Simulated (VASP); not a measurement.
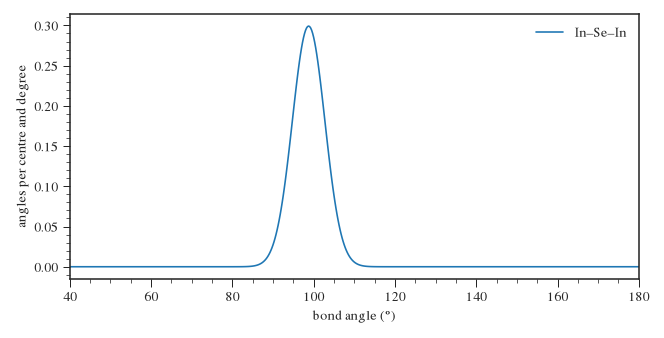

Bond-angle distributions computed from the structure of InSe; each angle is a Gaussian of σ = 4.0°. Bonds counted: In–Se up to 3.20 Å. Basis of the simulation: an entry of the Crystallography Open Database, as set up for an electronic-structure calculation.

**Give the groups of angles for each curve.**

In–Se–In: 99° (3 per centre)

The structure has space group R3m (No. 160); other forms of this composition would give other results.

Timing: the PBE single point behind this (4 atoms in its input) took 11 min of wall time on one MPI rank of Intel Xeon Platinum 8488C (Sapphire Rapids). The host was shared with other jobs, which can slow a run.
